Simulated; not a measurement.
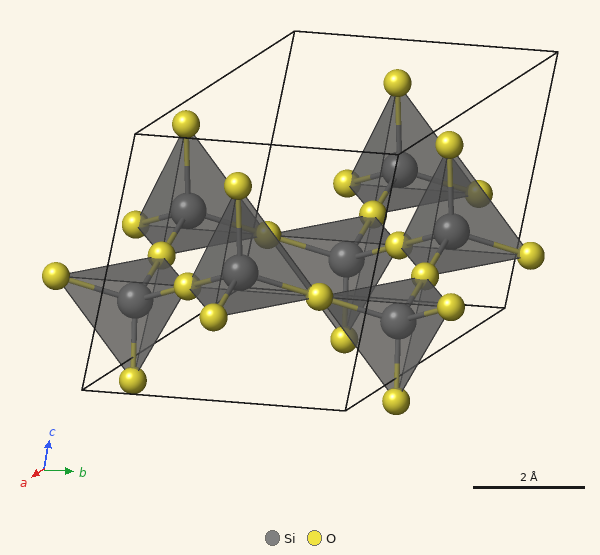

Figure 1. The structure as given in the input (polyhedral view of the cell 2 times as large as that of the calculation, set on its symmetry axes, seen slightly off an axis; polyhedra are completed across the faces of the cell).

**Single-point calculation, with input and output: SiO2**

SiO2 (Cm, 6 atoms in the cell), computed with DFT, PBE, plane waves, PAW, no spin polarisation.

The structure derives from an entry of the Crystallography Open Database. Some settings of this run were made unusual or wrong on purpose.

**Input file**
```yaml
crystal:
  lattice:
    - [0.0, 3.56, 3.56]
    - [3.56, 0.0, 3.56]
    - [3.56, 3.56, 0.0]
  atoms:
    - { symbol: Si, position: [0.5, 0.5, 0.5] }
    - { symbol: Si, position: [0.75, 0.75, 0.75] }
    - { symbol: O, position: [0.6039325843, 0.6460674157, 0.6460674157] }
    - { symbol: O, position: [0.125, 0.625, 0.625] }
    - { symbol: O, position: [0.625, 0.625, 0.125] }
    - { symbol: O, position: [0.625, 0.125, 0.625] }
basis:
  ecutwfc: 420
kpoints:
  mp_grid: { grid: [6, 6, 6] }
hamiltonian:
  xc: pbe
scf:
  occupations: { method: gaussian, width: 0.02 }
  mixing: { algorithm: broyden, beta: 1.0, ndim: 1, preconditioner: none }
  max_iter: 75
output:
  forces: true
  eigenvalues: true
  stress: true
```

Launch command:
```bash
dft run input.yaml --threads 1 --pin off --max-ram 1331MiB --backend cpu --events-out ev --progress --plain --runs-dir out
```

**Log**
```
Engine: dft, x86_64-unknown-linux-gnu
Pseudopotentials: kind: paw
Pseudopotential: Si, paw, valence charge 4, recommended cutoff 420 eV (normal), Si.paw
Pseudopotential: O, paw, valence charge 6, recommended cutoff 420 eV (normal), O.paw
Functional definition: PBE
  parameter kappa = 0.804
  parameter beta = 0.06672455060314922
  exchange = pbe_x(kappa = kappa, mu = beta*pi^2/3)
  correlation = pbe_c(beta = beta)
Crystal: 6 atoms, lattice volume = 90.236 Å³
Basis set: ecut = 420 eV, 1807 PW (Γ), exchange–correlation on 72×72×72 points (8 copies of the dense FFT grid, shifted against one another)
Bands: 22, of which v1, the nominal top of the filled ones, is band 16 counted from 1 (15 counted from 0)
Symmetry: 2 space group operations
Space group: Cm (ITA 8), of the structure as read, at distance tolerance 4.5e-5 Å
k-points: 68 of 216 (time reversal used)
Non-local potential: Si, projectors of the file, l = 0: 2, l = 1: 2, l = 2: 2
Non-local potential: O, projectors of the file, l = 0: 2, l = 1: 2, l = 2: 1
PAW form: soft (Blöchl's): semilocal exchange-correlation on the pseudo side does not see the compensation charge
PAW one-centre angular grid: Si, 110 points (default); XC on 64 Gauss nodes
PAW one-centre angular grid: O, 110 points (default); XC on 64 Gauss nodes
Initial density: superposition of atomic densities (neutral atoms: chi_scale 0, normalization atom), corrected by the library's trained network
Initial wavefunctions: pseudopotential atomic-orbital guess
Functional: x = pbe(κ = 0.804, μ = 0.2195149727645171), c = pbe(β = 0.06672455060314922)
SCF iter   1: F=—  HF=-3546.724448 eV  |F-HF|=—  |Δ(HF+E_count)|=         —  Δρ=1.84e-3  dr2=2.03e-3  ethr=1.77e-3  ⟨swp⟩=8.6  Hψ=9673  notcnv=0  defer=1
SCF iter   2: F=—  HF=-3546.729381 eV  |F-HF|=—  |Δ(HF+E_count)|=   4.93e-3  Δρ=2.44e-3  dr2=3.62e-3  ethr=6.36e-6  ⟨swp⟩=3.0  Hψ=3661  notcnv=0  defer=95  κ⁻¹=1.0e0(r=1)
SCF iter   3: F=—  HF=-3546.728195 eV  |F-HF|=—  |Δ(HF+E_count)|=   1.19e-3  Δρ=3.53e-4  dr2=6.18e-5  ethr=6.36e-6  ⟨swp⟩=2.0  Hψ=2801  notcnv=0  defer=95  κ⁻¹=1.0e0(r=1)
SCF iter   4: F=—  HF=-3546.728181 eV  |F-HF|=—  |Δ(HF+E_count)|=   1.31e-5  Δρ=1.36e-4  dr2=1.58e-5  ethr=1.93e-7  ⟨swp⟩=2.0  Hψ=2487  notcnv=0  defer=27  κ⁻¹=1.0e0(r=1)
automatic band count: iteration 4 solves 21 bands in place of 22: the levels show a gap, and the empty bands left out lie too high to hold charge; the band table lists the bands solved (type scf.n_extra_bands for more)
SCF iter   5: F=—  HF=-3546.728180 eV  |F-HF|=—  |Δ(HF+E_count)|=   1.49e-6  Δρ=1.35e-4  dr2=1.30e-5  ethr=4.94e-8  ⟨swp⟩=2.0  Hψ=2470  notcnv=0  defer=27  κ⁻¹=1.0e0(r=1)
SCF iter   6: F=—  HF=-3546.728177 eV  |F-HF|=—  |Δ(HF+E_count)|=   2.51e-6  Δρ=9.06e-5  dr2=5.11e-6  ethr=4.05e-8  ⟨swp⟩=2.0  Hψ=2481  notcnv=0  defer=27  κ⁻¹=1.0e0(r=1)
SCF iter   7: F=—  HF=-3546.728178 eV  |F-HF|=—  |Δ(HF+E_count)|=   4.35e-8  Δρ=8.44e-5  dr2=5.45e-6  ethr=1.60e-8  ⟨swp⟩=2.0  Hψ=2488  notcnv=0  defer=27  κ⁻¹=1.0e0(r=1)
SCF iter   8: F=—  HF=-3546.728177 eV  |F-HF|=—  |Δ(HF+E_count)|=   4.78e-7  Δρ=7.85e-5  dr2=4.17e-6  ethr=1.60e-8  ⟨swp⟩=2.0  Hψ=2472  notcnv=0  defer=27  κ⁻¹=1.0e0(r=1)
SCF iter   9: F=—  HF=-3546.728177 eV  |F-HF|=—  |Δ(HF+E_count)|=   3.46e-7  Δρ=6.65e-5  dr2=2.82e-6  ethr=1.30e-8  ⟨swp⟩=2.0  Hψ=2481  notcnv=0  defer=27  κ⁻¹=1.0e0(r=1)
SCF iter  10: F=—  HF=-3546.728176 eV  |F-HF|=—  |Δ(HF+E_count)|=   1.94e-7  Δρ=5.74e-5  dr2=2.35e-6  ethr=8.82e-9  ⟨swp⟩=2.0  Hψ=2488  notcnv=0  defer=27  κ⁻¹=1.0e0(r=1)
SCF iter  11: F=—  HF=-3546.728177 eV  |F-HF|=—  |Δ(HF+E_count)|=   1.39e-7  Δρ=6.56e-5  dr2=2.93e-6  ethr=7.33e-9  ⟨swp⟩=2.0  Hψ=2487  notcnv=0  defer=27  κ⁻¹=1.0e0(r=1)
SCF iter  12: F=—  HF=-3546.728176 eV  |F-HF|=—  |Δ(HF+E_count)|=   4.59e-7  Δρ=4.45e-5  dr2=1.28e-6  ethr=7.33e-9  ⟨swp⟩=2.0  Hψ=2478  notcnv=0  defer=27  κ⁻¹=1.0e0(r=1)
SCF iter  13: F=—  HF=-3546.728176 eV  |F-HF|=—  |Δ(HF+E_count)|=   5.58e-8  Δρ=4.72e-5  dr2=1.51e-6  ethr=4.01e-9  ⟨swp⟩=2.0  Hψ=2488  notcnv=0  defer=27  κ⁻¹=1.0e0(r=1)
SCF iter  14: F=—  HF=-3546.728176 eV  |F-HF|=—  |Δ(HF+E_count)|=   8.31e-8  Δρ=4.41e-5  dr2=1.33e-6  ethr=4.01e-9  ⟨swp⟩=2.0  Hψ=2489  notcnv=0  defer=27  κ⁻¹=1.0e0(r=1)
SCF iter  15: F=—  HF=-3546.728176 eV  |F-HF|=—  |Δ(HF+E_count)|=   1.09e-7  Δρ=3.69e-5  dr2=8.81e-7  ethr=4.01e-9  ⟨swp⟩=2.0  Hψ=2479  notcnv=0  defer=27  κ⁻¹=1.0e0(r=1)
SCF iter  16: F=—  HF=-3546.728176 eV  |F-HF|=—  |Δ(HF+E_count)|=   6.26e-8  Δρ=3.29e-5  dr2=7.17e-7  ethr=2.75e-9  ⟨swp⟩=2.0  Hψ=2488  notcnv=0  defer=27  κ⁻¹=1.0e0(r=1)
SCF iter  17: F=—  HF=-3546.728176 eV  |F-HF|=—  |Δ(HF+E_count)|=   6.13e-8  Δρ=3.74e-5  dr2=9.64e-7  ethr=2.24e-9  ⟨swp⟩=2.0  Hψ=2489  notcnv=0  defer=27  κ⁻¹=1.0e0(r=1)
SCF iter  18: F=—  HF=-3546.728176 eV  |F-HF|=—  |Δ(HF+E_count)|=   1.50e-7  Δρ=2.58e-5  dr2=4.25e-7  ethr=2.24e-9  ⟨swp⟩=2.0  Hψ=2478  notcnv=0  defer=27  κ⁻¹=1.0e0(r=1)
SCF iter  19: F=—  HF=-3546.728176 eV  |F-HF|=—  |Δ(HF+E_count)|=   1.09e-8  Δρ=2.69e-5  dr2=4.69e-7  ethr=1.33e-9  ⟨swp⟩=2.0  Hψ=2488  notcnv=0  defer=27  κ⁻¹=1.0e0(r=1)
SCF iter  20: F=—  HF=-3546.728176 eV  |F-HF|=—  |Δ(HF+E_count)|=   1.88e-8  Δρ=2.53e-5  dr2=4.40e-7  ethr=1.33e-9  ⟨swp⟩=2.0  Hψ=2489  notcnv=0  defer=27  κ⁻¹=1.0e0(r=1)
SCF iter  21: F=—  HF=-3546.728176 eV  |F-HF|=—  |Δ(HF+E_count)|=   3.40e-8  Δρ=2.17e-5  dr2=3.02e-7  ethr=1.33e-9  ⟨swp⟩=2.0  Hψ=2478  notcnv=0  defer=27  κ⁻¹=1.0e0(r=1)
SCF iter  22: F=—  HF=-3546.728176 eV  |F-HF|=—  |Δ(HF+E_count)|=   2.62e-8  Δρ=1.87e-5  dr2=2.25e-7  ethr=9.43e-10  ⟨swp⟩=2.0  Hψ=2488  notcnv=0  defer=27  κ⁻¹=1.0e0(r=1)
SCF iter  23: F=—  HF=-3546.728176 eV  |F-HF|=—  |Δ(HF+E_count)|=   2.44e-8  Δρ=2.16e-5  dr2=3.21e-7  ethr=7.03e-10  ⟨swp⟩=2.0  Hψ=2489  notcnv=0  defer=27  κ⁻¹=1.0e0(r=1)
SCF iter  24: F=—  HF=-3546.728176 eV  |F-HF|=—  |Δ(HF+E_count)|=   4.90e-8  Δρ=1.52e-5  dr2=1.46e-7  ethr=7.03e-10  ⟨swp⟩=2.0  Hψ=2480  notcnv=0  defer=27  κ⁻¹=1.0e0(r=1)
SCF iter  25: F=—  HF=-3546.728176 eV  |F-HF|=—  |Δ(HF+E_count)|=  7.90e-10  Δρ=1.53e-5  dr2=1.49e-7  ethr=3.13e-10  ⟨swp⟩=7.1  Hψ=6061  notcnv=0  κ⁻¹=1.0e0(r=1)
SCF iter  26: F=—  HF=-3546.728176 eV  |F-HF|=—  |Δ(HF+E_count)|=   3.89e-9  Δρ=1.47e-5  dr2=1.48e-7  ethr=4.56e-10  ⟨swp⟩=2.0  Hψ=2486  notcnv=0  κ⁻¹=1.0e0(r=1)
SCF iter  27: F=—  HF=-3546.728176 eV  |F-HF|=—  |Δ(HF+E_count)|=   1.02e-8  Δρ=1.29e-5  dr2=1.07e-7  ethr=4.56e-10  ⟨swp⟩=2.0  Hψ=2475  notcnv=0  κ⁻¹=1.0e0(r=1)
SCF iter  28: F=-3546.728176 eV  HF=-3546.728176 eV  |F-HF|=6.50e-8  |Δ(HF+E_count)|=   1.06e-8  Δρ=1.08e-5  dr2=7.38e-8  ethr=3.13e-10  ⟨swp⟩=5.0  Hψ=5396  notcnv=0
SCF 1 converged in 28 iterations: F = -3546.728176 eV  dr2 = 7.38e-8
  greatest PAW one-centre occupation: 0.872 electrons in one spin orbital (limit 2), on the O atom at site 2 (counted from 0), in its partial waves of l = 0
```

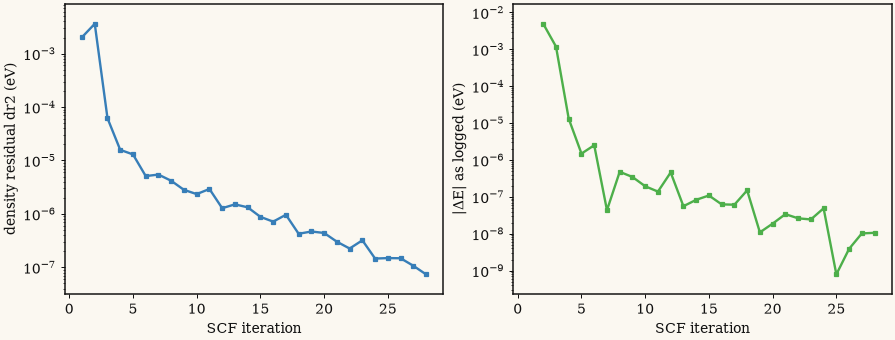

Figure 2. Convergence of the self-consistent field: density residual dr2 and size of the energy change against the SCF iteration. The residual falls almost steadily, with no more than small rises.

```
SCF converged after 28 iterations
Stability not checked: this state was not tested for a lower state beside it, because the mixer in use, unlike msr1, does not test its closes by its own steps (another_mixer; see scf.mixing.algorithm and scf.lower_state_search)
Free energy (F): -3546.728176 eV
Harris-Foulkes:  -3546.728176 eV  (|F-HF|=6.50e-8)
Internal energy: -3546.728176 eV  (E = F + TS)
E sigma→0 (E₀):  -3546.728176 eV
Fermi energy:    3.972833 eV
--- Per-component energies (eV) ---
  E_band       = -198.717962
  E_kinetic    = 823.813715
  E_local      = -2589.685438  (includes V_loc(G=0)·N_el)
  E_nonlocal   = 246.833493
  E_hartree    = 978.693964
  E_xc         = -412.818013
  E_vxc        = -479.611433  (∫ρ·V_xc dr)
  E_paw        = -1666.428106  (= ΣΔE_a)
  E_vpaw       = -157.455895  (= ΣTr[D̂ρ^β])
  E_aug_tail   = 0.010552  (compensation charges beyond the density's cutoff)
  E_ewald      = -927.148342
  E_smearing   = -0.000000  (= −TS)
  E_closure    = -0.000000  (closes the sum)
  Σ components = -3546.728176   (vs F -3546.728176, Δ=0.00e0)
--- Forces (eV/Å), atoms counted from 1 ---
  atom   1  Si     1.59335205     1.42176569     1.42176569
  atom   2  Si     2.08882605     2.55024777     2.55024777
  atom   3  O     -4.92464067    -4.83062300    -4.83062300
  atom   4  O     -0.11922102     0.00465724     0.00465724
  atom   5  O      0.68084147     0.86717647    -0.01323736
  atom   6  O      0.68084147    -0.01323736     0.86717647
  max |Σ_I F_I| component: 1.32e-5 eV/Å
--- Stress (GPa, compression-positive) ---
       26.501899       0.816032       0.816032
        0.816027      28.800539       1.717592
        0.816027       1.717592      28.800539
  P = ⅓ Tr σ = 28.0343 GPa (280.343 kbar)
--- Band table (eV; the first three rows and the last of 68) ---
  k-point 0: bands = ["-18.9626", "-16.6186", "-16.5909", "-16.5791", "-9.2915", "-5.1916", "-5.1906", "-5.1056", "-1.8802", "-1.8519", "-1.2022", "-1.1584", "-1.1566", "1.0893", "1.1231", "1.1439", "6.7983", "10.4193", "10.5283", "10.5631", "11.9889"]
  k-point 1: bands = ["-18.8760", "-16.7866", "-16.6107", "-16.5696", "-9.0252", "-5.2636", "-5.1165", "-5.0367", "-1.8517", "-1.8193", "-1.4658", "-1.1877", "-1.1554", "0.8319", "0.8799", "1.1151", "7.1709", "10.4706", "10.7485", "10.9088", "12.0502"]
  k-point 2: bands = ["-18.6561", "-17.1647", "-16.6188", "-16.5755", "-8.4306", "-5.4761", "-4.9624", "-4.8795", "-2.0707", "-1.7344", "-1.7201", "-1.1665", "-1.1467", "0.2699", "0.3215", "1.1182", "8.1373", "10.2169", "10.8833", "11.6095", "11.7533"]
  k-point 67: bands = ["-18.5128", "-17.3674", "-16.6059", "-16.6056", "-8.1276", "-5.5574", "-4.8866", "-4.8213", "-2.3524", "-1.7083", "-1.6435", "-1.1712", "-1.0832", "-0.0066", "0.0137", "1.1312", "9.3776", "9.4584", "10.2289", "12.2434", "12.2578"]
```

**Outcome**

- outcome: converged
- space group (tolerance 0.01 Å): Cm (8)
- electrons treated: 32
- free energy: −3546.7282 eV
- Fermi energy: 3.973 eV
- gap on the k-point mesh: 5.65 eV
- pressure: 28.03 GPa
- largest force (length of the vector): 8.422 eV/Å
- hardware: 1 thread of an x86-64 CPU, shared host
- wall time: 14 s
- peak memory: 0.39 GiB

**Remarks**

A setting was made wrong on purpose: mixing far too strong (`scf.mixing`). It hardly changed the energy here: the run converged to that of the sound run within 1 meV per atom.
